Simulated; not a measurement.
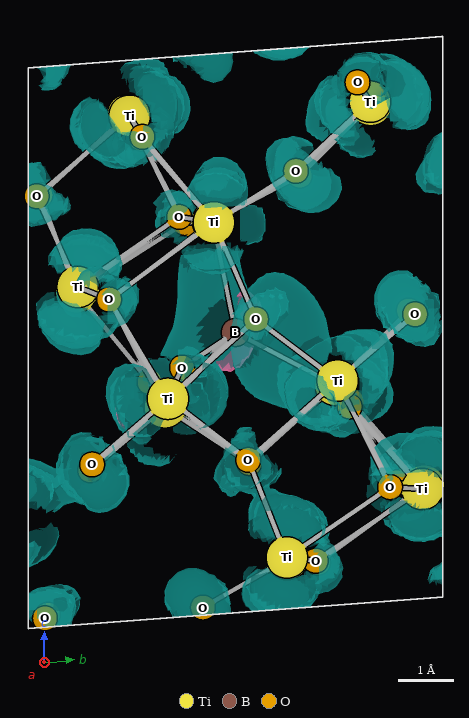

Figure 1: B on an oxygen site in TiO2 (48-site supercell, charge −1 at the neutral defect's positions). Change of density from the neutral defect, for each electron added, positive where density is gained: teal surfaces at +0.003 and pink ones at −0.003 1/Å³, in the supercell (defect at the centre) seen along the a axis (the regions close to the nuclei are left out). Cores are masked to 1.0 Å (Ti), 0.7 Å (B) and 0.6 Å (O).

Host space group C2/m; k mesh 2×2×1, Gaussian smearing of 0.05 eV; spin-polarised; the charge is compensated by a uniform background, with no correction for the cell's size. The B atom has relaxed 1.1 Å away from where it was put; distances are from its end position. The host cell comes from a database of computed structures, not from a measurement. Periodic copies of the defect are only 7.5 Å apart, so its states may overlap. The defect started at one place with small seeded moments; other sites and spin states weren't tried.

All numbers below come from DFT PBE, scalar-relativistic, plane waves, PAW.

In a PAW calculation such maps are meaningful between the atoms, not at the nuclei.

> Where does the charge come from or go?

The map is the change of the whole density, so it holds the host's screening as well as the carrier: under 10 % of it stands above the even share that like atoms far from the site hold, and under 10 % lies on the two atoms within 1.7 Å of the site, out of 48. Shares are sums over atomic cells sized by the Bader volumes. The moment goes from 1.0 to 0.8 μB; a value that isn't whole means levels partly filled under the smearing. The charged cell has no gap at its Fermi level and the moment changes by less than the charge: the charge is exchanged largely with partly filled bands or levels, so in this small cell it isn't a clean charge state of the defect, whatever the isolated defect does.

Timing: 4 timed runs behind this (inputs of 48 atoms) took 13 s to 17 min of wall time each, on 4 threads of Arm Neoverse V2. Launch command: `dft run input.yaml --threads 4 --pin off --max-ram 10240MiB --backend cpu --events-out ev --progress --plain --runs-dir out`. The machines were shared, and the program was a development build.
